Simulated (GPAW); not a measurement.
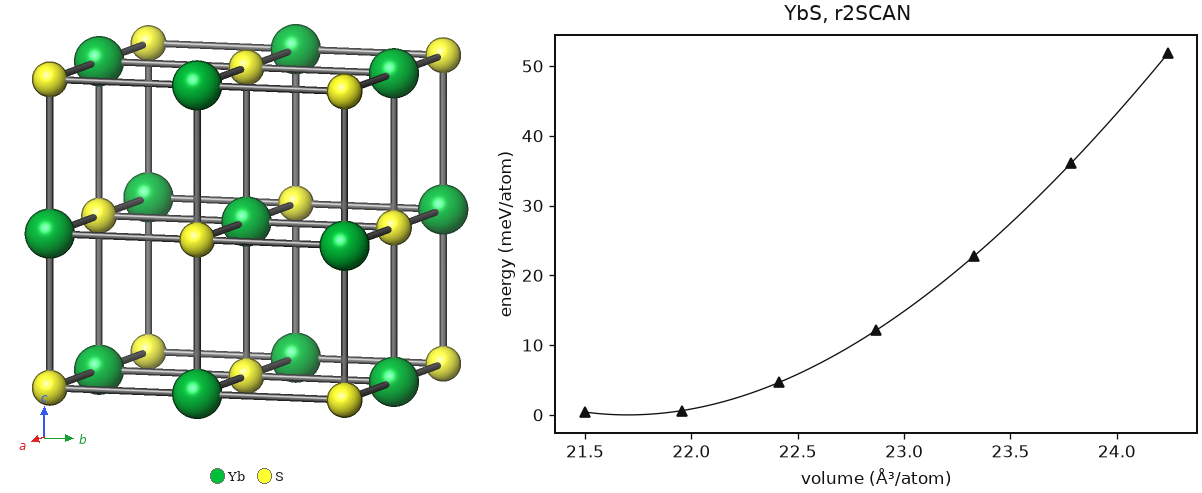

Plotted: energy against volume for YbS, space group Fm-3m (No. 225). The conventional cell is drawn beside the plot.

The given structure:
```
CELL_PARAMETERS angstrom
0.00000 2.83850 2.83850
2.83850 0.00000 2.83850
2.83850 2.83850 0.00000
ATOMIC_POSITIONS crystal
Yb 0.50000 0.50000 0.50000
S 0.00000 0.00000 0.00000
```

Calculation (GPAW 26.7.0): PAW DFT in plane waves, on a grid or in atomic orbitals, collinear spins; energies at scaled volumes of the given cell, shape and fractions fixed, counted from the fit's minimum, third-order Birch-Murnaghan fit. Level: r2SCAN, collinear spin.

- k mesh: 7×7×7
- occupations: Fermi–Dirac
- smearing width: 0.05 eV
- potentials: GPAW PAW data sets (gpaw data 1.2.1)
- wave cutoff: 800 eV
- program settings: basis pw

This calculation gives: equilibrium volume 21.70 Å³/atom and bulk modulus 67.9 GPa.

Now Yb is replaced by Sm on all its sites, which gives SmS in the same structure. What happens?

The equilibrium volume rises from 21.70 to 24.98 Å³/atom (+15 %) and the bulk modulus falls from 67.9 to 57.9 GPa (−15 %).

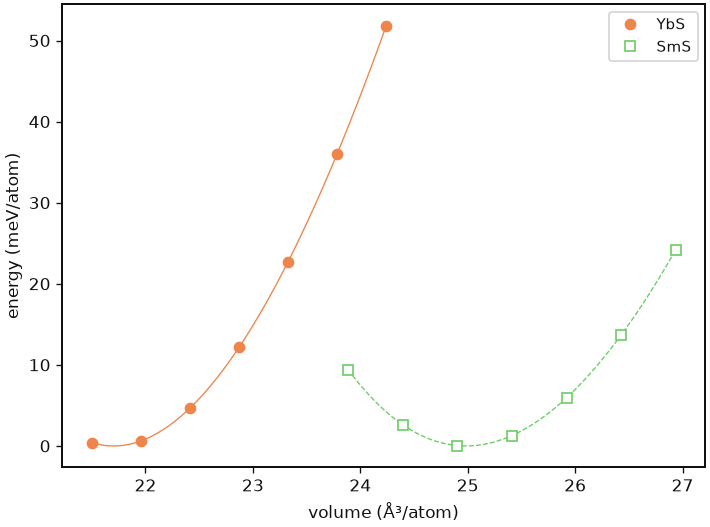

The two results together.

For YbS, limits of the calculation: compensation charges of f shells cut short; the fit and the printed pressures may not fully agree, or the minimum may lie near the end of the range.

For SmS, limits of the calculation: compensation charges of f shells cut short; the fit and the printed pressures may not fully agree, or the minimum may lie near the end of the range; may lie on a higher state.

V0 and the bulk modulus come from third-order Birch–Murnaghan fits.

Of two timed runs behind this (r2SCAN equation of state; inputs of 2 atoms), the shorter took 8.4 min of wall time and the longer 9.7 min, on 4 MPI ranks of Arm Neoverse V1 or Arm Neoverse V2. The hosts were shared, so the times are rough.
